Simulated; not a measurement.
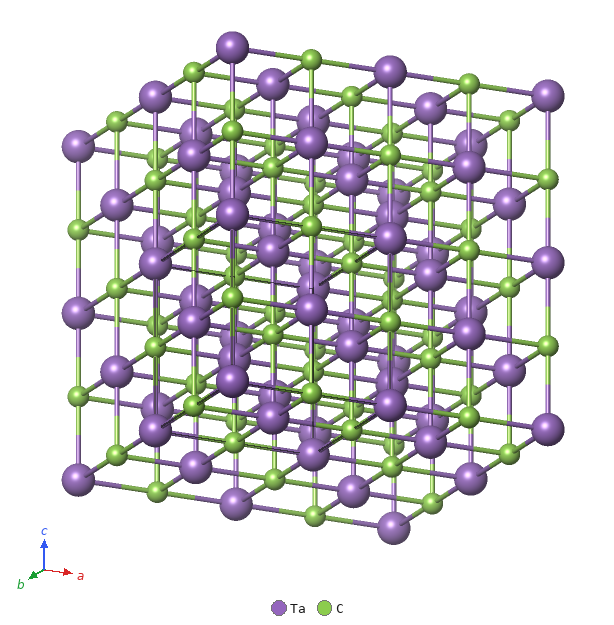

An orthographic ball-and-stick view of the structure, from a general direction. The structure is repeated 2×2×2 times; solid lines mark one conventional unit cell. Cell: a = 4.541 Å, b = 4.541 Å, c = 4.541 Å, α = 90.00°, β = 90.00°, γ = 90.00°.

What structure is drawn here?

- The material is TaC.
- Space group: Fm-3m (No. 225). Lattice: face-centred cubic.
- The structure type is rock salt (NaCl type).
- With Z = 4, the cell contains 4 Ta, 4 C.
- Ta bonds to six C in an octahedral arrangement at about 2.3 Å. The neighbours of C are six Ta in an octahedral arrangement at about 2.3 Å. Some metal-metal contacts may not be counted.
- The bonds build a three-dimensional framework.

The model was built from a structure as deposited in the Crystallography Open Database. The cell was then strained or its atoms displaced on purpose. It was run through an electronic-structure code as a DFT input.

At this level of theory the cell isn't at rest (stretched, at -13 GPa), so its distances can differ from those at equilibrium, the more so the softer the solid.

The run behind this (2 atoms in its input) needed 48 s (wall time) on one thread (processor not recorded). The program was a development build.
